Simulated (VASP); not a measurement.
System: rocksalt LiCl, space group Fm-3m, 2 atoms in the primitive cell.

```cif
data_structure
_symmetry_space_group_name_H-M 'P 1'
_symmetry_Int_Tables_number 1
_cell_length_a 3.5787
_cell_length_b 3.5787
_cell_length_c 3.5787
_cell_angle_alpha 60.000
_cell_angle_beta 60.000
_cell_angle_gamma 60.000
_cell_volume 32.41
loop_
_atom_site_label
_atom_site_type_symbol
_atom_site_fract_x
_atom_site_fract_y
_atom_site_fract_z
_atom_site_occupancy
Li1 Li 0.00000 0.00000 0.00000 1
Cl1 Cl 0.50000 0.50000 0.50000 1
```

Computed with VASP: LDA, VASP PAW LDA potentials, release 64 (Li_sv, Cl), no spin polarisation, no spin-orbit coupling, 10×10×10 k mesh, 520 eV cutoff, Gaussian smearing of 0.03 eV.

Predict the main features of the density of states.

There is a gap; over the k points computed it is 6.24 eV (direct to within 0.02 eV). Within the window shown, the tallest peak of the filled states lies 0.7 eV under the valence-band top, at about 2.7 states per eV and cell.

LDA, GGA and most meta-GGA functionals understate gaps. The cell was derived from a database entry in an earlier step, so it needn't be the measured one.

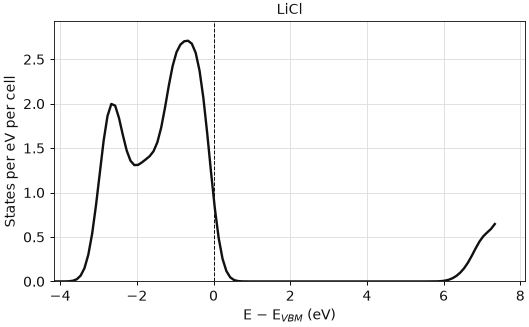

Density of states. Energies are counted from the top of the valence band. The DOS curve is built from the levels of the k mesh with Gaussians 0.55 eV wide, which also blur the band edges; ripples of that width can come from the mesh.

The LDA band structure behind this (2 atoms in its input) took 28 s of wall time on one MPI rank of Intel Xeon 6975P-C (Granite Rapids). Launch command: `mpirun -np 1 vasp_std > vasp.out`. The host was shared with other jobs.
